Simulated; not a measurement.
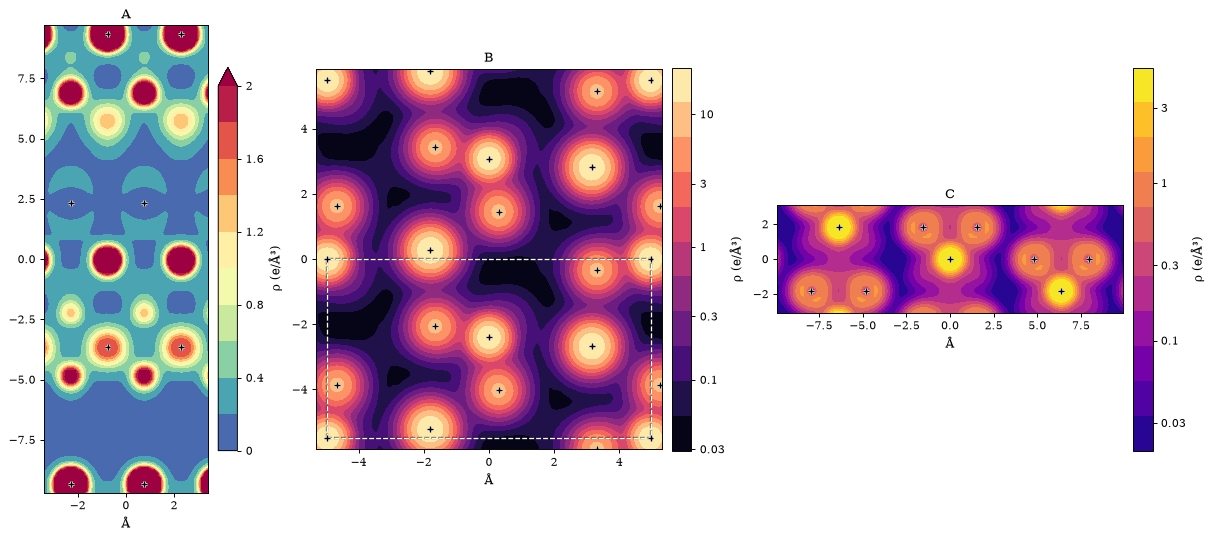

The valence pseudo-density of 3 systems, each on a plane through atoms (crosses mark nuclei in the plane).

All numbers below come from DFT PBEsol, scalar-relativistic, plane waves, PAW.

System 1: CrAg₂O₄, the (010) plane of the conventional cell. Space group Pnma; computed without spin polarisation.

```
Cr Ag O
1.0
     9.91072    0.00000    0.00000
     0.00000    6.87212    0.00000
     0.00000    0.00000    5.48645
Cr Ag O
4 8 16
Direct
  0.31747 0.25000 0.96903
  0.18253 0.75000 0.46903
  0.81747 0.25000 0.53097
  0.68253 0.75000 0.03097
  0.50000 0.50000 0.50000
  0.00000 0.50000 0.00000
  0.00000 0.00000 0.00000
  0.50000 0.00000 0.50000
  0.13570 0.25000 0.48207
  0.36430 0.75000 0.98207
  0.63570 0.25000 0.01793
  0.86430 0.75000 0.51793
  0.34709 0.25000 0.26537
  0.15291 0.75000 0.76537
  0.84709 0.25000 0.23463
  0.65291 0.75000 0.73463
  0.15120 0.25000 0.90642
  0.34880 0.75000 0.40642
  0.65120 0.25000 0.59358
  0.84880 0.75000 0.09358
  0.38703 0.44668 0.84470
  0.11297 0.55332 0.34470
  0.88703 0.05332 0.65530
  0.61297 0.94668 0.15530
  0.61297 0.55332 0.15530
  0.88703 0.44668 0.65530
  0.11297 0.94668 0.34470
  0.38703 0.05332 0.84470
```

System 2: Ti₃AlC₂, the (101) plane of the conventional cell. Space group P6₃/mmc; computed without spin polarisation.

```
CELL_PARAMETERS angstrom
3.05085 0.00000 0.00000
-1.52543 2.64212 0.00000
0.00000 0.00000 18.49991
ATOMIC_POSITIONS crystal
Ti 0.00000 0.00000 0.00000
Ti 0.00000 0.00000 0.50000
Ti 0.33333 0.66667 0.12687
Ti 0.66667 0.33333 0.62687
Ti 0.33333 0.66667 0.37313
Ti 0.66667 0.33333 0.87313
Al 0.00000 0.00000 0.25000
Al 0.00000 0.00000 0.75000
C 0.33333 0.66667 0.56919
C 0.66667 0.33333 0.06919
C 0.33333 0.66667 0.93081
C 0.66667 0.33333 0.43081
```

System 3: WS₂, the (110) plane of the conventional cell. Space group R3m.

**Which map belongs to which system?**

Panel A is system 2, Ti₃AlC₂: the plane holds Ti, Al and C. Panel B is system 1, CrAg₂O₄: the plane holds Cr, Ag and O. Cr–O (1.65 Å): ρ is about 1.6 e/Å³ halfway. Panel C is system 3, WS₂: the plane holds W and S. W–S (2.40 Å): ρ is about 0.64 e/Å³ halfway.

Wall times: PBEsol single point (12 atoms), 21 s on 4 threads; PBEsol cell relaxation (2 runs, 3 to 28 atoms), 97 s to 3.2 min each on 1 to 8 threads. They ran on various Intel Xeon processors. Launch command of the longest: `dft run input.yaml --threads 8 --pin off --max-ram 22528MiB --backend cpu --events-out ev --progress --plain --runs-dir out`. Each time covers all that its run computed. The hosts were shared with other jobs. The program was a development build.
